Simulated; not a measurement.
```cif
data_structure
_symmetry_space_group_name_H-M 'P 1'
_symmetry_Int_Tables_number 1
_cell_length_a 7.2586
_cell_length_b 7.2586
_cell_length_c 7.2586
_cell_angle_alpha 90.000
_cell_angle_beta 90.000
_cell_angle_gamma 90.000
_cell_volume 382.44
loop_
_atom_site_label
_atom_site_type_symbol
_atom_site_fract_x
_atom_site_fract_y
_atom_site_fract_z
_atom_site_occupancy
Na1 Na 0.75000 0.25000 0.25000 1
Na2 Na 0.25000 0.75000 0.25000 1
Na3 Na 0.25000 0.25000 0.75000 1
Na4 Na 0.75000 0.75000 0.75000 1
Na5 Na 0.25000 0.25000 0.25000 1
Na6 Na 0.75000 0.75000 0.25000 1
Na7 Na 0.75000 0.25000 0.75000 1
Na8 Na 0.25000 0.75000 0.75000 1
H1 H 0.50000 0.00000 0.27446 1
H2 H 0.00000 0.50000 0.27446 1
H3 H 0.00000 0.00000 0.77446 1
H4 H 0.50000 0.50000 0.77446 1
H5 H 0.00000 0.22554 0.00000 1
H6 H 0.50000 0.72554 0.00000 1
H7 H 0.50000 0.22554 0.50000 1
H8 H 0.00000 0.72554 0.50000 1
H9 H 0.22554 0.00000 0.00000 1
H10 H 0.72554 0.50000 0.00000 1
H11 H 0.72554 0.00000 0.50000 1
H12 H 0.22554 0.50000 0.50000 1
H13 H 0.00000 0.00000 0.22554 1
H14 H 0.50000 0.50000 0.22554 1
H15 H 0.50000 0.00000 0.72554 1
H16 H 0.00000 0.50000 0.72554 1
H17 H 0.50000 0.27446 0.00000 1
H18 H 0.00000 0.77446 0.00000 1
H19 H 0.00000 0.27446 0.50000 1
H20 H 0.50000 0.77446 0.50000 1
H21 H 0.77446 0.00000 0.00000 1
H22 H 0.27446 0.50000 0.00000 1
H23 H 0.27446 0.00000 0.50000 1
H24 H 0.77446 0.50000 0.50000 1
Pt1 Pt 0.00000 0.00000 0.00000 1
Pt2 Pt 0.50000 0.50000 0.00000 1
Pt3 Pt 0.50000 0.00000 0.50000 1
Pt4 Pt 0.00000 0.50000 0.50000 1
```

Space group Fm-3m. Spin-orbit coupling, left out here, splits and shifts the levels of such heavy elements, by tenths of an eV up to several eV. The cell comes from a database of computed structures, not from a measurement.

Computed with DFT PBEsol, scalar-relativistic, plane waves, PAW.

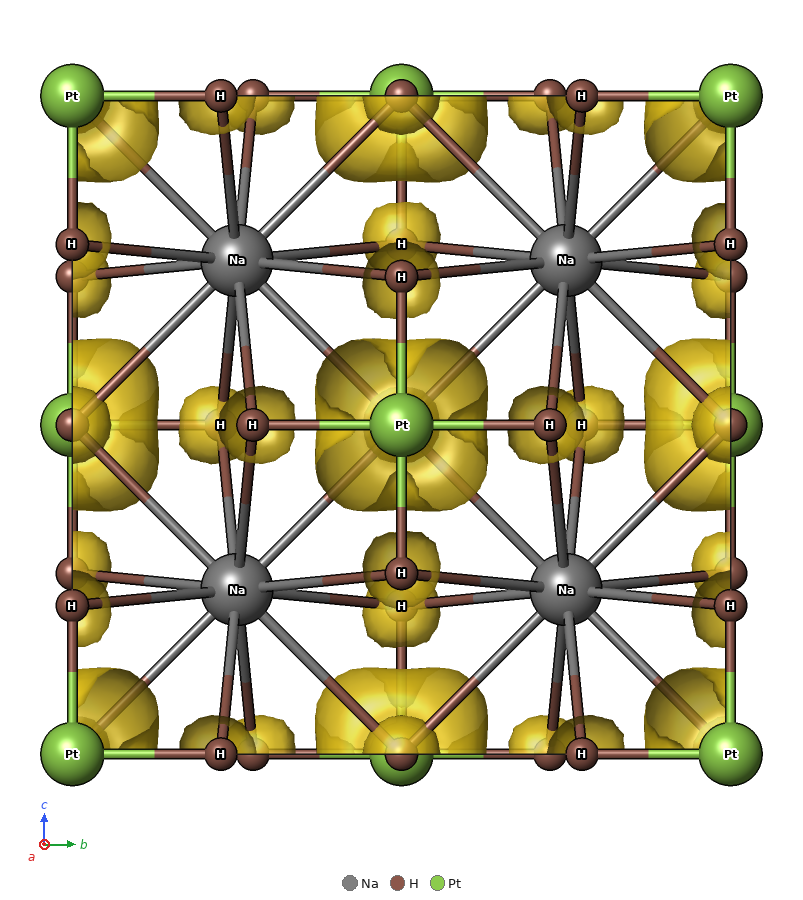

Na$_{2}$H$_{6}$Pt. Density of the Kohn–Sham states from −2.4 to 0.0 eV about the valence-band maximum (the whole upper valence band), scaled to one electron a cell: yellow surface at 0.03 1/Å³, in the conventional cell seen along the a axis.

In a PAW calculation such maps are meaningful between the atoms, not at the nuclei.

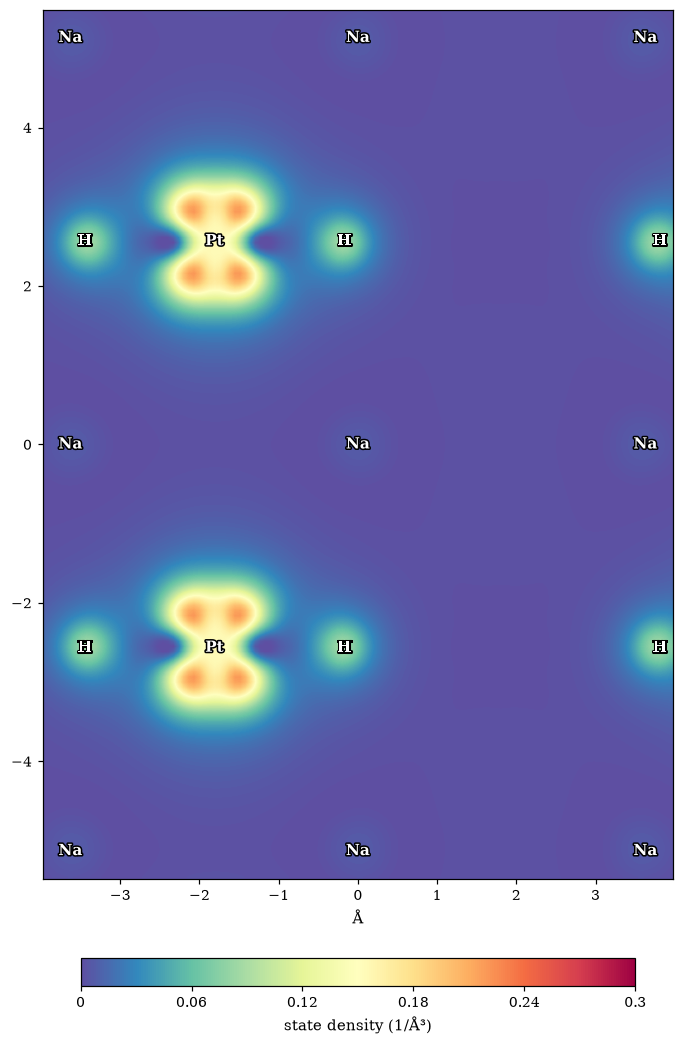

Also shown: a map on the (011) plane of the conventional cell.

Question: What is the character of these states?

Answer: Löwdin projections on the PAW files' atomic orbitals give Pt 5d (50 %) and H 1s (45 %).
- In space (atomic cells sized by Bader volumes) the density divides as H about 50 %, Pt about 45 % and Na little.
- The group holds 12 electrons when full, in the cell of the calculation (9 atoms).

Cost: of two timed runs behind this (inputs of 9 atoms), the shorter needed 4.3 s of wall time and the longer 72 s, on 2 threads of Arm Neoverse N1. Launch command: `dft run input.yaml --threads 2 --pin off --max-ram 4096MiB --backend cpu --events-out ev --progress --plain --runs-dir out`. The hosts were shared, so the times are rough. The program was a development build.
